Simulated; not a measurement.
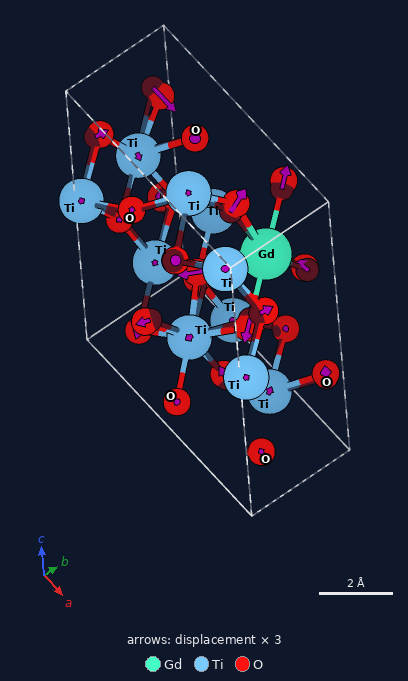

This is a relaxation of a defect cell of composition GdTi9O20. The starting structure is drawn faded, the final one solid; purple arrows show the displacements, 3 times their true length.

The picture is a ball-and-stick view of the cell of the calculation (origin shifted), seen slightly off an axis.

Computed with DFT PBEsol, scalar-relativistic, plane waves, PAW.

The input:
```yaml
crystal:
  lattice:
    - [5.6531883446, 1.8843961149, -4.7791527478]
    - [-1.8843961149, 5.6531883446, 4.7791527478]
    - [1.8843961149, -5.6531883446, 4.7791527478]
  atoms:
    - { symbol: Gd, position: [0.4, 0.8, 0.6], spin: 7.0 }
    - { symbol: Ti, position: [0.6, 0.2, 0.4] }
    - { symbol: Ti, position: [0.0, 1.0, 0.0] }
    - { symbol: Ti, position: [0.8, 0.6, 0.2] }
    - { symbol: Ti, position: [0.2, 0.4, 0.8] }
    - { symbol: Ti, position: [0.1, 0.45, 0.15] }
    - { symbol: Ti, position: [0.3, 0.85, 0.95] }
    - { symbol: Ti, position: [0.7, 0.65, 0.55] }
    - { symbol: Ti, position: [0.5, 0.25, 0.75] }
    - { symbol: Ti, position: [0.9, 0.05, 0.35] }
    - { symbol: O, position: [0.1, 0.657430442, 0.357430442] }
    - { symbol: O, position: [0.3, 0.057430442, 0.157430442] }
    - { symbol: O, position: [0.7, 0.857430442, 0.757430442] }
    - { symbol: O, position: [0.5, 0.457430442, 0.957430442] }
    - { symbol: O, position: [0.9, 0.257430442, 0.557430442] }
    - { symbol: O, position: [1.0, 0.207430442, 0.207430442] }
    - { symbol: O, position: [0.2, 0.607430442, 0.007430442] }
    - { symbol: O, position: [0.6, 0.407430442, 0.607430442] }
    - { symbol: O, position: [0.4, 0.007430442, 0.807430442] }
    - { symbol: O, position: [0.8, 0.807430442, 0.407430442] }
    - { symbol: O, position: [0.1, 0.242569558, 0.942569558] }
    - { symbol: O, position: [0.3, 0.642569558, 0.742569558] }
    - { symbol: O, position: [0.7, 0.442569558, 0.342569558] }
    - { symbol: O, position: [0.5, 0.042569558, 0.542569558] }
    - { symbol: O, position: [0.9, 0.842569558, 0.142569558] }
    - { symbol: O, position: [0.4, 0.592569558, 0.392569558] }
    - { symbol: O, position: [0.6, 0.992569558, 0.192569558] }
    - { symbol: O, position: [0.0, 0.792569558, 0.792569558] }
    - { symbol: O, position: [0.8, 0.392569558, 0.992569558] }
    - { symbol: O, position: [0.2, 0.192569558, 0.592569558] }
  host:
    lattice:
      - [-1.8843961149, 1.8843961149, 4.7791527478]
      - [1.8843961149, -1.8843961149, 4.7791527478]
      - [1.8843961149, 1.8843961149, -4.7791527478]
    atoms:
      - { symbol: Ti, position: [0.0, 0.0, 0.0] }
      - { symbol: Ti, position: [0.75, 0.25, 0.5] }
      - { symbol: O, position: [0.957430442, 0.457430442, 0.5] }
      - { symbol: O, position: [0.207430442, 0.207430442, 0.0] }
      - { symbol: O, position: [0.542569558, 0.042569558, 0.5] }
      - { symbol: O, position: [0.792569558, 0.792569558, 0.0] }
basis:
  ecutwfc: 420
  xc_grid: 2
kpoints:
  mp_grid: { grid: [2, 2, 2], shift: [0.5, 0.5, 0.5] }
hamiltonian:
  xc: pbesol
scf:
  occupations: { method: gaussian, width: 0.02 }
  lower_state_search: "off"
output:
  forces: true
  stress: false
  eigenvalues: true
  populations: true
  hubbard: { sites: [{ species: Gd, l: f }] }
  charged_corrections:
    defect_position: [0.4, 0.8, 0.6]
    epsilon: [[61.3777, 0.0, 0.0], [0.0, 61.3777, 0.0], [0.0, 0.0, 29.3022]]
  write_density: true
  write_potential: true
  elf: true
  volumetric_format: npy
magnetization:
  spin_polarized: true
relax:
  adjacent_minimum: "off"
  f_tol: 0.03
  max_steps: 40
```

Run as
```bash
dft run input.yaml --threads 8 --pin off --max-ram 16384MiB --backend cpu --events-out ev --progress --plain --runs-dir out
```

Question: Describe the change and its energy.

Answer: Over 9 accepted moves (11 points after the start) the energy falls by 2.844 eV per cell of the calculation. Largest force component: 5.5 eV/Å at the start, 0.0054 eV/Å at the end. The line search rejected the trial steps at points 3, 6 of the run, counted from 0. The largest moves, 0.32 Å, are those of O11, O13, O22 and O24. O11 goes along [−2 −3 −1]. Largest moves by element: O 0.32 Å, Ti 0.09 Å. Gd stays in place. The cell doesn't change. Some distances before and after: Gd1–O19 1.983 → 2.235 Å, Gd1–O11 1.928 → 2.126 Å, Ti2–Ti8 3.043 → 2.958 Å, Gd1–Ti6 3.043 → 3.116 Å. Among the angles between lasting bonds that change: Ti6–O26–Ti8 155.6° → 166.7°, Gd1–O22–Ti5 155.6° → 145.4°, O11–Ti6–O26 77.8° → 87.2°. Cost: 2.2 min on 8 threads of Arm Neoverse V1 (shared host), peak memory 1.8 GiB.

Limits of the set-up: the k-point mesh may be coarse for a cell with partly filled bands; the periodic images lie only 7.6 Å apart, so the values are limited by the cell's size.
